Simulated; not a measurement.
**Two runs on Sr₂SnO₄**

System: Sr₂SnO₄ (I4/mmm, 7 atoms in the cell).
Method of run A: DFT, PBEsol, plane waves, PAW, no spin polarisation.

The structure derives from an entry of the Crystallography Open Database. The geometry comes from this level: PBE. Text and figures count atoms from 1; the logs count them from 0 in places.

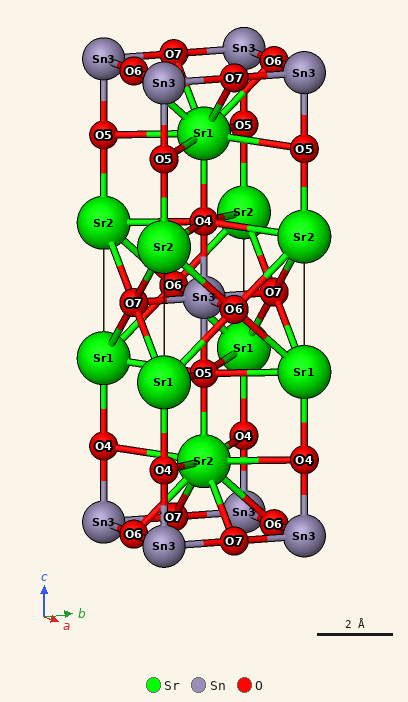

The starting structure (ball-and-stick view of the cell 2 times as large as that of the calculation, set on its symmetry axes, seen slightly off an axis; atoms are numbered from 1 in the order of the input).

## The input, run A
```yaml
crystal:
  lattice:
    - [-2.0568494567, 2.0568494567, 6.3335739879]
    - [2.0568494567, -2.0568494567, 6.3335739879]
    - [2.0568494567, 2.0568494567, -6.3335739879]
  atoms:
    - { symbol: Sr, position: [0.3538019986, 0.3538019986, 0.0] }
    - { symbol: Sr, position: [0.6461980014, 0.6461980014, 0.0] }
    - { symbol: Sn, position: [0.0, 0.0, 0.0] }
    - { symbol: O, position: [0.1642228121, 0.1642228121, 0.0] }
    - { symbol: O, position: [0.8357771879, 0.8357771879, 0.0] }
    - { symbol: O, position: [0.0, 0.5, 0.5] }
    - { symbol: O, position: [0.5, 0.0, 0.5] }
kpoints:
  mp_grid: { grid: [8, 8, 8] }
hamiltonian:
  xc: pbesol
scf:
  occupations: { method: fermi_dirac, width: 0.02 }
relax:
  f_tol: 0.005
  cell: {}
```

Launched with:
```bash
dft run input.yaml --threads 4 --pin off --max-ram 7372MiB --backend cpu --events-out ev --progress --plain --runs-dir out
```

Hardware: 4 threads of Arm Neoverse V1, 24 GiB of memory available, shared host.

## Output, shortened to warnings, some set-up lines, iterations and results (run A)
```
Basis set: ecut = 420 eV, 2113 PW (Γ), FFT grids on a1+a3, a2+a3, a3, exchange–correlation on 60×60×96 points (8 copies of the dense FFT grid, shifted against one another)
Symmetry: 16 space group operations
k-points: 59 of 512
Initial density: superposition of atomic densities (neutral atoms: chi_scale 0, normalization atom), corrected by the library's trained network
[...]
SCF iter   1: F=—  HF=-15184.580046 eV  |F-HF|=—  |Δ(HF+E_count)|=         —  Δρ=1.45e-2  dr2=1.93e-1  ethr=1.77e-3  ⟨swp⟩=9.6  Hψ=12240  notcnv=0  defer=1
SCF iter   2: F=—  HF=-15184.531885 eV  |F-HF|=—  |Δ(HF+E_count)|=   4.82e-2  Δρ=3.60e-3  dr2=7.34e-3  ethr=3.32e-4  ⟨swp⟩=2.8  Hψ=3725  notcnv=0  defer=142
SCF iter   3: F=—  HF=-15184.530305 eV  |F-HF|=—  |Δ(HF+E_count)|=   1.58e-3  Δρ=1.07e-3  dr2=9.65e-4  ethr=1.27e-5  ⟨swp⟩=2.0  Hψ=3461  notcnv=0  defer=143
SCF iter   4: F=—  HF=-15184.530296 eV  |F-HF|=—  |Δ(HF+E_count)|=   9.04e-6  Δρ=6.43e-4  dr2=3.88e-4  ethr=1.66e-6  ⟨swp⟩=2.9  Hψ=3511  notcnv=0  defer=143
SCF iter   5: F=—  HF=-15184.530245 eV  |F-HF|=—  |Δ(HF+E_count)|=   5.14e-5  Δρ=1.47e-4  dr2=1.40e-5  ethr=6.69e-7  ⟨swp⟩=2.0  Hψ=2646  notcnv=0  defer=143
[... 75 lines ...]
SCF iter   5: F=—  HF=-15184.587809 eV  |F-HF|=—  |Δ(HF+E_count)|=  9.73e-10  Δρ=1.26e-6  dr2=1.53e-9  ethr=1.12e-11  ⟨swp⟩=2.0  Hψ=2891  notcnv=0
SCF iter   6: F=—  HF=-15184.587809 eV  |F-HF|=—  |Δ(HF+E_count)|=  1.55e-10  Δρ=5.32e-7  dr2=3.37e-10  ethr=2.64e-12  ⟨swp⟩=2.3  Hψ=2756  notcnv=0
SCF iter   7: F=-15184.587809 eV  HF=-15184.587809 eV  |F-HF|=5.46e-12  |Δ(HF+E_count)|=  2.00e-11  Δρ=1.10e-7  dr2=1.26e-11  ethr=1.00e-12  ⟨swp⟩=3.5  Hψ=9253  notcnv=0
SCF 10 converged in 7 iterations: F = -15184.587809 eV  dr2 = 1.26e-11
relax step  10: F+E_penalty+E_count = -15184.58780858 eV  Δ(F+E_penalty+E_count) = +4.842e-4 eV  max|allowed force component| = 1.605e-4 eV/Å  Δτ_max = 0.0000 Å  P = -0.012 …
basis re-selected at this cell: Δ(F+E_penalty+E_count) = +4.842e-4 eV, ΔP = -0.004 GPa vs the last step (what re-selecting the basis moved, of the pressure what is left beyond the Pulay correction that the steps carried, after the strain that the cell walked since its last selection, with what the …
SCF converged after 7 iterations
Free energy (F): -15184.587809 eV
Harris-Foulkes:  -15184.587809 eV  (|F-HF|=5.46e-12)
Internal energy: -15184.587809 eV  (E = F + TS)
E sigma→0 (E₀):  -15184.587809 eV
Fermi energy:    9.972361 eV
--- Per-component energies (eV) ---
  E_band       = -183.428394
  E_kinetic    = 1383.826646
  E_local      = -3709.259278  (includes V_loc(G=0)·N_el)
  E_nonlocal   = 572.559898
  E_hartree    = 1482.128919
  E_xc         = -1015.260004
  E_vxc        = -796.669928  (∫ρ·V_xc dr)
  E_paw        = -9974.697714  (= ΣΔE_a)
  E_vpaw       = -598.153419  (= ΣTr[D̂ρ^β])
  E_aug_tail   = 0.009745  (compensation charges beyond the density's cutoff)
  E_ewald      = -3924.590707
  E_core_change = 0.694686  (= ΣΔE_core)
  E_smearing   = -0.000000  (= −TS)
  E_closure    = -0.000000  (closes the sum)
  Σ components = -15184.587809   (vs F -15184.587809, Δ=0.00e0)
--- Forces (eV/Å), atoms counted from 1 ---
  atom   1  Sr     0.00000000     0.00000000     0.00016045
  atom   2  Sr    -0.00000000     0.00000000    -0.00016045
  atom   3  Sn     0.00000000     0.00000000     0.00000000
  atom   4  O      0.00000000     0.00000000    -0.00015863
  atom   5  O     -0.00000000     0.00000000     0.00015863
  atom   6  O      0.00000000    -0.00000000     0.00000000
  atom   7  O      0.00000000     0.00000000    -0.00000000
  max |Σ_I F_I| component: 5.20e-18 eV/Å
--- Stress (GPa, compression-positive) ---
       -0.012671      -0.000000       0.000000
       -0.000000      -0.012671      -0.000000
        0.000000      -0.000000      -0.010814
  P = ⅓ Tr σ = -0.0121 GPa (-0.121 kbar)
--- Relaxed structure (8 steps of the walk, 7 accepted, 2 SCFs on fresh bases) ---
  F+E_penalty+E_count = -15184.58780858 eV   max|allowed force component| = 1.605e-4 eV/Å   (the final SCF, on the basis selected at the relaxed cell)
  cell:  # Å, volume = 103.1450 Å³
    - [-2.029523029745796, 2.029523029745796, 6.260375585944162]
    - [2.029523029745796, -2.029523029745796, 6.260375585944162]
[...]
```

For run B the input was changed thus:
```diff
-  xc: pbesol
+  xc: r2scan
```

What does this change do to the results?

The total energies belong to different methods, so their difference says nothing on which is more stable or more accurate. The volume per atom goes from 14.74 to 14.84 Å³. The functional changes from PBEsol to r2SCAN. The SCF takes 42 iterations over all geometry steps against 65. The default cutoff goes from 420 to 500 eV with the change.

## Output, shortened to warnings, some set-up lines, iterations and results (run B)
```
Basis set: ecut = 500 eV, 2759 PW (Γ), FFT grids on a1+a3, a2+a3, a3, exchange–correlation on 128×128×216 points (64 copies of the dense FFT grid, shifted against one another)
Symmetry: 16 space group operations
k-points: 59 of 512
Initial density: superposition of atomic densities (neutral atoms: chi_scale 0, normalization atom), corrected by the library's trained network
[...]
SCF iter   1: F=—  HF=-15431.027193 eV  |F-HF|=—  |Δ(HF+E_count)|=         —  Δρ=9.01e-3  dr2=9.54e-2  dr2_τ=2.35e-1  ethr=1.77e-3  ⟨swp⟩=9.9  Hψ=12263  notcnv=0  defer=3
SCF iter   2: F=—  HF=-15431.220054 eV  |F-HF|=—  |Δ(HF+E_count)|=   1.93e-1  Δρ=5.28e-3  dr2=1.44e-2  dr2_τ=3.34e-3  ethr=1.65e-4  ⟨swp⟩=3.2  Hψ=4426  notcnv=0  defer=145
SCF iter   3: F=—  HF=-15431.219201 eV  |F-HF|=—  |Δ(HF+E_count)|=   8.53e-4  Δρ=2.31e-3  dr2=4.01e-3  dr2_τ=4.20e-4  ethr=2.49e-5  ⟨swp⟩=2.2  Hψ=2879  notcnv=0  defer=86
SCF iter   4: F=—  HF=-15431.218798 eV  |F-HF|=—  |Δ(HF+E_count)|=   4.04e-4  Δρ=7.59e-4  dr2=4.74e-4  dr2_τ=1.03e-4  ethr=6.91e-6  ⟨swp⟩=2.3  Hψ=2912  notcnv=0  defer=86
SCF iter   5: F=—  HF=-15431.218737 eV  |F-HF|=—  |Δ(HF+E_count)|=   6.06e-5  Δρ=1.89e-4  dr2=2.04e-5  dr2_τ=3.13e-6  ethr=8.18e-7  ⟨swp⟩=2.1  Hψ=3182  notcnv=0  defer=86
[... 46 lines ...]
SCF iter   5: F=—  HF=-15431.266031 eV  |F-HF|=—  |Δ(HF+E_count)|=  5.64e-11  Δρ=4.61e-7  dr2=2.19e-10  dr2_τ=1.94e-11  ethr=1.64e-12  ⟨swp⟩=2.0  Hψ=3411  notcnv=0
SCF iter   6: F=—  HF=-15431.266031 eV  |F-HF|=—  |Δ(HF+E_count)|=  3.64e-11  Δρ=2.80e-7  dr2=7.32e-11  dr2_τ=8.78e-12  ethr=1.00e-12  ⟨swp⟩=5.0  Hψ=8167  notcnv=0
SCF iter   7: F=-15431.266031 eV  HF=-15431.266031 eV  |F-HF|=1.09e-11  |Δ(HF+E_count)|=  9.09e-12  Δρ=5.12e-8  dr2=2.32e-12  dr2_τ=4.23e-13  ethr=1.00e-12  ⟨swp⟩=5.0  …
SCF 7 converged in 7 iterations: F = -15431.266031 eV  dr2 = 2.32e-12
relax step   7: F+E_penalty+E_count = -15431.26603118 eV  Δ(F+E_penalty+E_count) = +1.152e-3 eV  max|allowed force component| = 1.543e-3 eV/Å  Δτ_max = 0.0000 Å  P = +0.006 …
basis re-selected at this cell: Δ(F+E_penalty+E_count) = +1.152e-3 eV, ΔP = +0.007 GPa vs the last step (what re-selecting the basis moved, of the pressure what is left beyond the Pulay correction that the steps carried, after the strain that the cell walked since its last selection, with what the …
SCF converged after 7 iterations
Free energy (F): -15431.266031 eV
Harris-Foulkes:  -15431.266031 eV  (|F-HF|=1.09e-11)
Internal energy: -15431.266031 eV  (E = F + TS)
E sigma→0 (E₀):  -15431.266031 eV
Fermi energy:    10.050503 eV
--- Per-component energies (eV) ---
  E_band       = -224.553314
  E_kinetic    = 1391.115158
  E_local      = -3745.841658  (includes V_loc(G=0)·N_el)
  E_nonlocal   = 562.841941
  E_hartree    = 1507.393041
  E_xc         = -996.832440
  E_vxc        = -885.351876  (∫ρ·V_xc dr)
  E_paw        = -10243.662059  (= ΣΔE_a)
  E_vpaw       = -614.824777  (= ΣTr[D̂ρ^β])
  E_aug_tail   = 0.004097  (compensation charges beyond the density's cutoff)
  E_vtau       = 52.717670  (kinetic-family band-sum trace: ∫τ·v_τ [+ j·A + Jᵃ·Aᵃ] dr)
  E_ewald      = -3906.599594
  E_core_change = 0.315483  (= ΣΔE_core)
  E_smearing   = -0.000000  (= −TS)
  E_closure    = 0.000000  (closes the sum)
  Σ components = -15431.266031   (vs F -15431.266031, Δ=0.00e0)
--- Forces (eV/Å), atoms counted from 1 ---
  atom   1  Sr     0.00000000     0.00000000     0.00036231
  atom   2  Sr    -0.00000000     0.00000000    -0.00036231
  atom   3  Sn     0.00000000     0.00000000    -0.00000000
  atom   4  O      0.00000000     0.00000000     0.00154343
  atom   5  O     -0.00000000     0.00000000    -0.00154343
  atom   6  O      0.00000000    -0.00000000     0.00000000
  atom   7  O      0.00000000     0.00000000    -0.00000000
  max |Σ_I F_I| component: 3.63e-18 eV/Å
--- Stress (GPa, compression-positive) ---
        0.002866      -0.000000       0.000000
       -0.000000       0.002866      -0.000000
        0.000000      -0.000000       0.013116
  P = ⅓ Tr σ = 0.0063 GPa (0.063 kbar)
--- Relaxed structure (6 steps of the walk, 6 accepted, 1 SCFs on fresh bases) ---
[...]
```

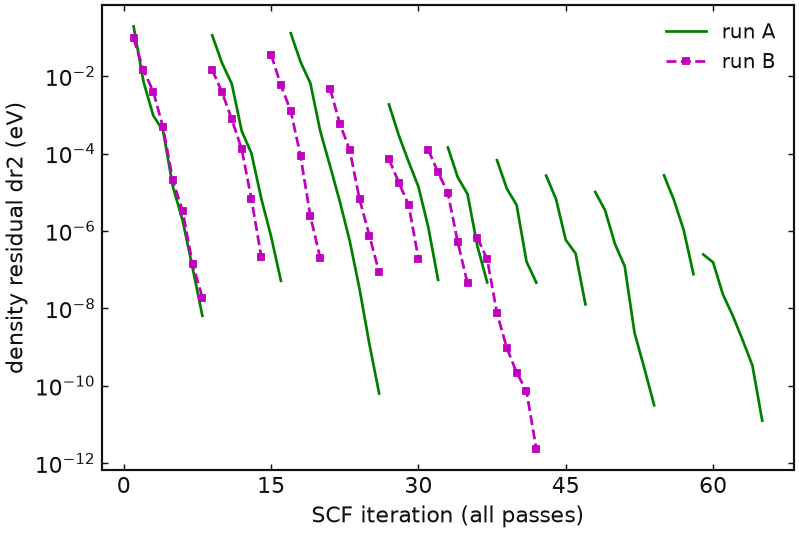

Convergence of the two runs: density residual dr2 against the SCF iteration. A break in a curve parts two SCF passes. Run A takes 65 iterations in all, and run B takes 42.

## The two runs side by side

```tsv
quantity	run A	run B
outcome	converged	converged
free energy per atom (eV)	−2169.2268	−2204.4666
pressure (GPa)	−0.01	0.01
volume per atom (Å³)	14.74	14.84
largest force (eV/Å)	0.000	0.002
SCF iterations	65	42
irreducible k-points	59	59
wall time (shared host)	36 s	46 s
```
